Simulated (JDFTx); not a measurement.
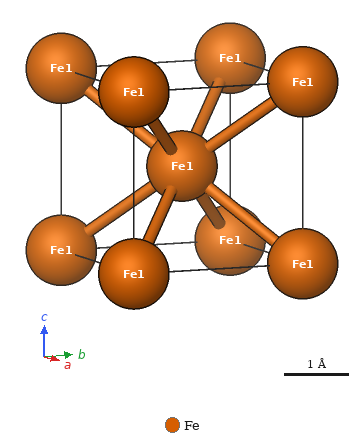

The starting structure (ball-and-stick view of the cell 2 times as large as that of the calculation, set on its symmetry axes, seen slightly off an axis; atoms are numbered from 1 in the order of the input). Near neighbours in the crystal (not all of them lie inside the picture): Fe has 8 Fe at 2.50 Å.

# Fe: geometry relaxation (part 1 of 2)

Fe (Im-3m, 1 atom in the cell), computed with Kohn-Sham DFT of a periodic cell, PBE with D3(BJ), PseudoDojo-SR-PBE-0.5-standard, spin-polarised (JDFTx 1.7.0 (patched build)).

The structure derives from an entry of the Crystallography Open Database.

**The program's output**
```
*************** JDFTx 1.7.0 (patched build) ***************

Input parsed successfully to the following command list (including defaults):
[... the input with its defaults ...]

---------- Setting up symmetries ----------

Found 48 point-group symmetries of the bravais lattice
Found 48 space-group symmetries with basis
Applied RMS atom displacement 0 bohrs to make symmetries exact.

---------- Initializing the Grid ----------
R =
[     -2.72687      2.72687      2.72687  ]
[      2.72687     -2.72687      2.72687  ]
[      2.72687      2.72687     -2.72687  ]
unit cell volume = 81.1065
G =
[ 3.32716e-17    1.15209    1.15209  ]
[    1.15209 3.32716e-17    1.15209  ]
[    1.15209    1.15209 3.32716e-17  ]
Minimum fftbox size, Smin = [  32  32  32  ]
Chosen fftbox size, S = [  32  32  32  ]

---------- Exchange Correlation functional ----------
Initalized PBE GGA exchange.
Initalized PBE GGA correlation.

---------- Setting up pseudopotentials ----------
Width of ionic core gaussian charges (only for fluid interactions / plotting) set to 0

Reading pseudopotential file 'pseudo/Fe.upf':
  'Fe' pseudopotential, 'PBE' functional
  Generated using ONCVPSP code by D. R. Hamann
  16 valence electrons, 4 orbitals, 6 projectors, 1001 radial grid points, with lMax = 2
    3S    l: 0   occupation:  2.0   eigenvalue: -3.455091
    3P    l: 1   occupation:  6.0   eigenvalue: -2.206534
    3D    l: 2   occupation:  6.0   eigenvalue: -0.275801
    4S    l: 0   occupation:  2.0   eigenvalue: -0.194482
  Core radius for overlap checks: 1.56 bohrs.

Initialized 1 species with 1 total atoms.

Folded 1 k-points by 13x13x13 to 2197 k-points.

---------- Setting up k-points, bands, fillings ----------
Reduced to 84 k-points under symmetry.
Computing the number of bands and number of electrons
Calculating initial fillings.
nElectrons:  16.000000   nBands: 15   nStates: 168

----- Setting up reduced wavefunction bases (one per k-point) -----
average nbasis = 1169.356 , ideal nbasis = 1169.414

Initializing DFT-D3(BJ) calculator:
	Parameters set for gga-PBE functional
	s6:  1.000  s8:  0.787
	a1:  0.429  a2:  4.441
	Per-atom parameters loaded for:
	Fe:  sqrtQ[a0]:  5.584  Rcov[a0]:  1.965  CN: [ 0.00 1.65 9.14 ]

---------- Setting up ewald sum ----------
Optimum gaussian width for ewald sums = 1.702602 bohr.
Real space sum over 2197 unit cells with max indices [  6  6  6  ]
Reciprocal space sum over 2197 terms with max indices [  6  6  6  ]

Computing DFT-D3 correction:
# coordination-number Fe 9.039
# diagonal-C6 Fe 109.50
EvdW_6 =   -0.006864
EvdW_8 =   -0.005528

---------- Allocating electronic variables ----------
Initializing wave functions:  linear combination of atomic orbitals
Note: number of bands (15) exceeds available atomic orbitals (10)
Fe (M=3) pseudo-atom majority spin occupations:   s ( 1 0.5 )  p ( 3 )  d ( 5 )
Fe (M=3) pseudo-atom minority spin occupations:   s ( 1 0 )  p ( 3 )  d ( 2.5 )
	FillingsUpdate:  mu: +1.241840758  nElectrons: 16.000000  magneticMoment: [ Abs: 2.00006  Tot: +2.00000 ]
LCAOMinimize: Iter:   0  F: -120.6045635214485259  |grad|_K:  7.618e-03  alpha:  1.000e+00
	FillingsUpdate:  mu: +0.972768751  nElectrons: 16.000000  magneticMoment: [ Abs: 2.36144  Tot: +2.35000 ]
LCAOMinimize: Iter:   1  F: -121.5708466403220740  |grad|_K:  6.854e-03  alpha:  2.741e-01  linmin: -1.975e-01  cgtest:  5.264e-01
	FillingsUpdate:  mu: +0.605064364  nElectrons: 16.000000  magneticMoment: [ Abs: 2.36758  Tot: +2.31531 ]
[... 21 lines of inner loops ...]
LCAOMinimize: Iter:  10  F: -121.9511271354413822  |grad|_K:  7.688e-07  alpha:  1.211e+00  linmin:  4.698e-05  cgtest:  2.209e-02
	FillingsUpdate:  mu: +0.638480018  nElectrons: 16.000000  magneticMoment: [ Abs: 2.59442  Tot: +2.44891 ]
LCAOMinimize: Iter:  11  F: -121.9511271404438020  |grad|_K:  4.051e-07  alpha:  4.476e-01  linmin: -8.285e-05  cgtest:  9.026e-04
LCAOMinimize: Converged (|Delta F|<1.000000e-06 for 2 iters).

--------- Lattice Minimization ---------

Computing DFT-D3 correction:
# coordination-number Fe 9.039
# diagonal-C6 Fe 109.50
EvdW_6 =   -0.006864
EvdW_8 =   -0.005528

-------- Electronic minimization -----------
Will mix electronic density at each iteration.
	FillingsUpdate:  mu: +0.638480018  nElectrons: 16.000000  magneticMoment: [ Abs: 2.59442  Tot: +2.44891 ]
	FillingsUpdate:  mu: +0.637488847  nElectrons: 16.000000  magneticMoment: [ Abs: 2.59442  Tot: +2.44891 ]
SCF: Cycle:  0   F: -121.957334870712955   dF: -6.208e-03   |Residual|: 2.274e-02   |deigs|: 3.487e-01
	FillingsUpdate:  mu: +0.633359067  nElectrons: 16.000000  magneticMoment: [ Abs: 2.59340  Tot: +2.43447 ]
SCF: Cycle:  1   F: -121.957557011187589   dF: -2.221e-04   |Residual|: 1.035e-02   |deigs|: 9.107e-03
	FillingsUpdate:  mu: +0.634877225  nElectrons: 16.000000  magneticMoment: [ Abs: 2.60798  Tot: +2.44885 ]
SCF: Cycle:  2   F: -121.957604838736685   dF: -4.783e-05   |Residual|: 3.952e-03   |deigs|: 1.670e-03
	FillingsUpdate:  mu: +0.634933195  nElectrons: 16.000000  magneticMoment: [ Abs: 2.62169  Tot: +2.45557 ]
SCF: Cycle:  3   F: -121.957606317598490   dF: -1.479e-06   |Residual|: 1.281e-03   |deigs|: 3.172e-04
	FillingsUpdate:  mu: +0.634981255  nElectrons: 16.000000  magneticMoment: [ Abs: 2.62661  Tot: +2.46028 ]
SCF: Cycle:  4   F: -121.957606568664289   dF: -2.511e-07   |Residual|: 3.173e-04   |deigs|: 1.860e-04
	FillingsUpdate:  mu: +0.634983644  nElectrons: 16.000000  magneticMoment: [ Abs: 2.62761  Tot: +2.46159 ]
SCF: Cycle:  5   F: -121.957606603444646   dF: -3.478e-08   |Residual|: 2.193e-04   |deigs|: 1.196e-04
	FillingsUpdate:  mu: +0.634997022  nElectrons: 16.000000  magneticMoment: [ Abs: 2.62868  Tot: +2.46256 ]
SCF: Cycle:  6   F: -121.957606619005546   dF: -1.556e-08   |Residual|: 6.845e-05   |deigs|: 2.135e-04
	FillingsUpdate:  mu: +0.634996755  nElectrons: 16.000000  magneticMoment: [ Abs: 2.62900  Tot: +2.46284 ]
SCF: Cycle:  7   F: -121.957606621370914   dF: -2.365e-09   |Residual|: 4.004e-05   |deigs|: 8.657e-05
	FillingsUpdate:  mu: +0.634998734  nElectrons: 16.000000  magneticMoment: [ Abs: 2.62926  Tot: +2.46307 ]
SCF: Cycle:  8   F: -121.957606622098623   dF: -7.277e-10   |Residual|: 1.762e-05   |deigs|: 6.035e-05
	FillingsUpdate:  mu: +0.635000352  nElectrons: 16.000000  magneticMoment: [ Abs: 2.62941  Tot: +2.46322 ]
SCF: Cycle:  9   F: -121.957606622268997   dF: -1.704e-10   |Residual|: 2.145e-06   |deigs|: 5.143e-05
SCF: Converged (|Delta E|<1.000000e-09 for 2 iters).

Setting wave functions to eigenvectors of Hamiltonian

Computing DFT-D3 correction:
# coordination-number Fe 9.039
# diagonal-C6 Fe 109.50
EvdW_6 =   -0.006864
EvdW_8 =   -0.005528
# Lattice vectors:
R =
[     -2.72687      2.72687      2.72687  ]
[      2.72687     -2.72687      2.72687  ]
[      2.72687      2.72687     -2.72687  ]
unit cell volume = 81.1065

# Strain tensor in Cartesian coordinates:
[            0            0            0  ]
[            0            0            0  ]
[            0            0            0  ]

# Stress tensor in Cartesian coordinates [Eh/a0^3]:
[  0.000326066            0            0  ]
[            0  0.000326066            0  ]
[            0            0  0.000326066  ]

# Ionic positions in lattice coordinates:
ion Fe   0.000000000000000   0.000000000000000   0.000000000000000 1

# Forces in Cartesian coordinates:
force Fe   0.000000000000000   0.000000000000000   0.000000000000000 1

# Energy components:
   Eewald =      -85.4131406962455060
       EH =       31.5676938210256068
     Eloc =     -104.3098779940861363
      Enl =       -6.8881407431543460
     EvdW =       -0.0123920750190174
      Exc =      -17.7821534848842262
 Exc_core =        3.3935472162002114
       KE =       57.4872231936862619
-------------------------------------
     Etot =     -121.9572407624771557
       TS =        0.0003658597918411
-------------------------------------
        F =     -121.9576066222689974

LatticeMinimize: Iter:   0  F: -121.957606622268997  |grad|_K:  1.058e-02

#--- Lowdin population analysis ---
# oxidation-state Fe +0.232
# magnetic-moments Fe +2.559

Computing DFT-D3 correction:
# coordination-number Fe 9.096
# diagonal-C6 Fe 109.50
EvdW_6 =   -0.006894
EvdW_8 =   -0.005553

-------- Electronic minimization -----------
Will mix electronic density at each iteration.
	FillingsUpdate:  mu: +0.635000352  nElectrons: 16.000000  magneticMoment: [ Abs: 2.61829  Tot: +2.45281 ]
	FillingsUpdate:  mu: +0.638118733  nElectrons: 16.000000  magneticMoment: [ Abs: 2.62929  Tot: +2.46322 ]
SCF: Cycle:  0   F: -121.957714953110198   dF: -6.649e-06   |Residual|: 2.465e-03   |deigs|: 1.232e-04
	FillingsUpdate:  mu: +0.638365628  nElectrons: 16.000000  magneticMoment: [ Abs: 2.62069  Tot: +2.45421 ]
SCF: Cycle:  1   F: -121.957716604929686   dF: -1.652e-06   |Residual|: 1.904e-03   |deigs|: 2.813e-04
	FillingsUpdate:  mu: +0.638194640  nElectrons: 16.000000  magneticMoment: [ Abs: 2.61330  Tot: +2.44712 ]
SCF: Cycle:  2   F: -121.957717486224851   dF: -8.813e-07   |Residual|: 9.728e-04   |deigs|: 2.185e-04
	FillingsUpdate:  mu: +0.638186732  nElectrons: 16.000000  magneticMoment: [ Abs: 2.60198  Tot: +2.43717 ]
SCF: Cycle:  3   F: -121.957717951133787   dF: -4.649e-07   |Residual|: 2.450e-04   |deigs|: 1.637e-04
	FillingsUpdate:  mu: +0.638175164  nElectrons: 16.000000  magneticMoment: [ Abs: 2.59985  Tot: +2.43513 ]
SCF: Cycle:  4   F: -121.957717971456418   dF: -2.032e-08   |Residual|: 6.832e-05   |deigs|: 4.764e-05
	FillingsUpdate:  mu: +0.638175610  nElectrons: 16.000000  magneticMoment: [ Abs: 2.59960  Tot: +2.43487 ]
SCF: Cycle:  5   F: -121.957717972709887   dF: -1.253e-09   |Residual|: 2.317e-05   |deigs|: 2.606e-05
	FillingsUpdate:  mu: +0.638175673  nElectrons: 16.000000  magneticMoment: [ Abs: 2.59967  Tot: +2.43495 ]
SCF: Cycle:  6   F: -121.957717972940415   dF: -2.305e-10   |Residual|: 8.302e-06   |deigs|: 2.552e-05
	FillingsUpdate:  mu: +0.638175599  nElectrons: 16.000000  magneticMoment: [ Abs: 2.59962  Tot: +2.43491 ]
SCF: Cycle:  7   F: -121.957717972997017   dF: -5.660e-11   |Residual|: 2.752e-06   |deigs|: 2.207e-05
SCF: Converged (|Delta E|<1.000000e-09 for 2 iters).

Setting wave functions to eigenvectors of Hamiltonian

Computing DFT-D3 correction:
# coordination-number Fe 9.096
# diagonal-C6 Fe 109.50
EvdW_6 =   -0.006894
EvdW_8 =   -0.005553
LatticeMinimize: 	Wolfe criterion not satisfied: alpha: 1  (E-E0)/|gdotd0|: -0.994381  gdotd/gdotd0: 0.986967 (taking cubic step)

Computing DFT-D3 correction:
# coordination-number Fe 9.208
# diagonal-C6 Fe 109.50
EvdW_6 =   -0.006954
EvdW_8 =   -0.005603

-------- Electronic minimization -----------
Will mix electronic density at each iteration.
	FillingsUpdate:  mu: +0.638175599  nElectrons: 16.000000  magneticMoment: [ Abs: 2.57766  Tot: +2.41434 ]
	FillingsUpdate:  mu: +0.644506492  nElectrons: 16.000000  magneticMoment: [ Abs: 2.59938  Tot: +2.43491 ]
SCF: Cycle:  0   F: -121.957924012427739   dF: -2.652e-05   |Residual|: 4.809e-03   |deigs|: 6.432e-05
	FillingsUpdate:  mu: +0.645068319  nElectrons: 16.000000  magneticMoment: [ Abs: 2.58271  Tot: +2.41747 ]
SCF: Cycle:  1   F: -121.957930052549301   dF: -6.040e-06   |Residual|: 3.642e-03   |deigs|: 5.548e-04
	FillingsUpdate:  mu: +0.644762955  nElectrons: 16.000000  magneticMoment: [ Abs: 2.56926  Tot: +2.40478 ]
SCF: Cycle:  2   F: -121.957933149178984   dF: -3.097e-06   |Residual|: 1.700e-03   |deigs|: 4.152e-04
	FillingsUpdate:  mu: +0.644812103  nElectrons: 16.000000  magneticMoment: [ Abs: 2.55101  Tot: +2.38914 ]
SCF: Cycle:  3   F: -121.957934354310680   dF: -1.205e-06   |Residual|: 3.265e-04   |deigs|: 2.528e-04
	FillingsUpdate:  mu: +0.644809553  nElectrons: 16.000000  magneticMoment: [ Abs: 2.54880  Tot: +2.38711 ]
SCF: Cycle:  4   F: -121.957934384806507   dF: -3.050e-08   |Residual|: 1.040e-04   |deigs|: 4.109e-05
	FillingsUpdate:  mu: +0.644812207  nElectrons: 16.000000  magneticMoment: [ Abs: 2.54876  Tot: +2.38707 ]
SCF: Cycle:  5   F: -121.957934387530415   dF: -2.724e-09   |Residual|: 3.718e-05   |deigs|: 6.538e-06
	FillingsUpdate:  mu: +0.644812062  nElectrons: 16.000000  magneticMoment: [ Abs: 2.54874  Tot: +2.38708 ]
SCF: Cycle:  6   F: -121.957934388140018   dF: -6.096e-10   |Residual|: 1.515e-05   |deigs|: 6.954e-06
	FillingsUpdate:  mu: +0.644812004  nElectrons: 16.000000  magneticMoment: [ Abs: 2.54864  Tot: +2.38699 ]
SCF: Cycle:  7   F: -121.957934388292102   dF: -1.521e-10   |Residual|: 3.428e-06   |deigs|: 6.337e-06
SCF: Converged (|Delta E|<1.000000e-09 for 2 iters).

Setting wave functions to eigenvectors of Hamiltonian

Computing DFT-D3 correction:
# coordination-number Fe 9.208
# diagonal-C6 Fe 109.50
EvdW_6 =   -0.006954
EvdW_8 =   -0.005603
LatticeMinimize: 	Wolfe criterion not satisfied: alpha: 3  (E-E0)/|gdotd0|: -2.92701  gdotd/gdotd0: 0.936442 (taking cubic step)

Computing DFT-D3 correction:
# coordination-number Fe 9.432
# diagonal-C6 Fe 109.50
EvdW_6 =   -0.007077
EvdW_8 =   -0.005705

-------- Electronic minimization -----------
Will mix electronic density at each iteration.
	FillingsUpdate:  mu: +0.644812004  nElectrons: 16.000000  magneticMoment: [ Abs: 2.50572  Tot: +2.34679 ]
	FillingsUpdate:  mu: +0.657837699  nElectrons: 16.000000  magneticMoment: [ Abs: 2.54817  Tot: +2.38699 ]
SCF: Cycle:  0   F: -121.958286862611814   dF: -1.023e-04   |Residual|: 8.473e-03   |deigs|: 6.113e-05
	FillingsUpdate:  mu: +0.659119889  nElectrons: 16.000000  magneticMoment: [ Abs: 2.51940  Tot: +2.35751 ]
SCF: Cycle:  1   F: -121.958305413571537   dF: -1.855e-05   |Residual|: 5.580e-03   |deigs|: 1.091e-03
	FillingsUpdate:  mu: +0.658607975  nElectrons: 16.000000  magneticMoment: [ Abs: 2.49923  Tot: +2.33990 ]
SCF: Cycle:  2   F: -121.958312656822670   dF: -7.243e-06   |Residual|: 1.906e-03   |deigs|: 7.182e-04
	FillingsUpdate:  mu: +0.658768644  nElectrons: 16.000000  magneticMoment: [ Abs: 2.48193  Tot: +2.32644 ]
SCF: Cycle:  3   F: -121.958314049736629   dF: -1.393e-06   |Residual|: 4.201e-04   |deigs|: 2.228e-04
	FillingsUpdate:  mu: +0.658774583  nElectrons: 16.000000  magneticMoment: [ Abs: 2.47969  Tot: +2.32438 ]
SCF: Cycle:  4   F: -121.958314091894792   dF: -4.216e-08   |Residual|: 1.161e-04   |deigs|: 4.141e-05
	FillingsUpdate:  mu: +0.658779746  nElectrons: 16.000000  magneticMoment: [ Abs: 2.47936  Tot: +2.32405 ]
SCF: Cycle:  5   F: -121.958314096515423   dF: -4.621e-09   |Residual|: 4.716e-05   |deigs|: 6.113e-06
	FillingsUpdate:  mu: +0.658779124  nElectrons: 16.000000  magneticMoment: [ Abs: 2.47936  Tot: +2.32409 ]
SCF: Cycle:  6   F: -121.958314097475707   dF: -9.603e-10   |Residual|: 9.198e-06   |deigs|: 3.357e-06
	FillingsUpdate:  mu: +0.658778748  nElectrons: 16.000000  magneticMoment: [ Abs: 2.47936  Tot: +2.32408 ]
SCF: Cycle:  7   F: -121.958314097670367   dF: -1.947e-10   |Residual|: 3.603e-06   |deigs|: 3.695e-06
SCF: Converged (|Delta E|<1.000000e-09 for 2 iters).

Setting wave functions to eigenvectors of Hamiltonian

Computing DFT-D3 correction:
# coordination-number Fe 9.432
# diagonal-C6 Fe 109.50
EvdW_6 =   -0.007077
EvdW_8 =   -0.005705
# Lattice vectors:
R =
[     -2.70001      2.70001      2.70001  ]
[      2.70001     -2.70001      2.70001  ]
[      2.70001      2.70001     -2.70001  ]
unit cell volume = 78.7328

# Strain tensor in Cartesian coordinates:
[   -0.0098521            0            0  ]
[            0   -0.0098521            0  ]
[            0            0   -0.0098521  ]

# Stress tensor in Cartesian coordinates [Eh/a0^3]:
[  0.000248999            0            0  ]
[            0  0.000248999            0  ]
[            0            0  0.000248999  ]

# Ionic positions in lattice coordinates:
ion Fe   0.000000000000000   0.000000000000000   0.000000000000000 1

# Forces in Cartesian coordinates:
force Fe   0.000000000000000  -0.000000000000000   0.000000000000000 1

# Energy components:
   Eewald =      -86.2630127914622733
       EH =       31.0604353005725891
     Eloc =     -102.9547320462598208
      Enl =       -6.8658387462240826
     EvdW =       -0.0127814217179559
      Exc =      -17.7828825777599988
 Exc_core =        3.3935473955267055
       KE =       57.4672904469913988
-------------------------------------
     Etot =     -121.9579744403334587
       TS =        0.0003396573369070
-------------------------------------
        F =     -121.9583140976703675

LatticeMinimize: Iter:   1  F: -121.958314097670367  |grad|_K:  7.844e-03  alpha:  7.000e+00  linmin: -1.000e+00

#--- Lowdin population analysis ---
# oxidation-state Fe +0.227
# magnetic-moments Fe +2.412

Computing DFT-D3 correction:
# coordination-number Fe 10.469
# diagonal-C6 Fe 109.50
EvdW_6 =   -0.007695
EvdW_8 =   -0.006218
```

Command: `jdftx -c 1 -i Fe.in -o Fe.out`.
